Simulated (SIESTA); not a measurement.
System: Hf₂S, space group P6_3/mmc (No. 194).

Structure:
```
CELL_PARAMETERS angstrom
3.37427 0.00000 0.00000
-1.68714 2.92221 0.00000
0.00000 0.00000 11.71741
ATOMIC_POSITIONS crystal
Hf 0.33333 0.66667 0.10019
Hf 0.66667 0.33333 0.60019
Hf 0.33333 0.66667 0.39981
Hf 0.66667 0.33333 0.89981
S 0.00000 0.00000 0.25000
S 0.00000 0.00000 0.75000
```

Calculation (SIESTA 5.4.2): DFT in numerical atomic orbitals with pseudopotentials, no spin polarisation; energies at scaled volumes of the given cell, shape and fractions fixed, counted from the fit's minimum, third-order Birch-Murnaghan fit. Level: PBEsol.

k mesh 9×9×3; occupations Fermi–Dirac; smearing width 0.05 eV; potentials PseudoDojo 0.4 standard, converted to PSML, two zetas on semicore shells; program settings basis DZP, mesh cutoff 800 Ry.

Predict the energy and pressure against volume. The volume takes the values 18.10, 18.49, 18.87, 19.26, 19.64, 20.03, 20.41 Å³/atom.

A third-order Birch–Murnaghan fit gives V0 = 18.95 Å³/atom, B0 = 148 GPa and B′ = 4.2. The energy is 19.00 meV/atom at volume 18.10 Å³/atom and 45.95 meV/atom at 20.41 Å³/atom; the lowest computed point is at volume 18.87 Å³/atom (0.14 meV/atom). The pressure falls from 7.47 GPa at volume 18.10 Å³/atom to −9.41 GPa at 20.41 Å³/atom, and changes sign near 18.95 Å³/atom.

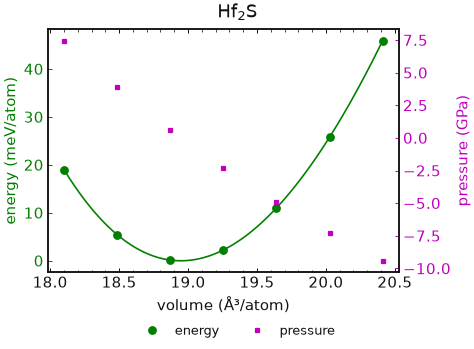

Caveats: mulliken charges of long orbitals; short basis over semicore shells; the atomic fractions, and in a volume scan the shape, are frozen while scaling, which makes layered, chain and framework solids too stiff.

Time and hardware: the PBEsol equation of state behind this (6 atoms in its input) took 16 min of wall time on one thread of Arm Neoverse V2. The host was shared with other jobs.
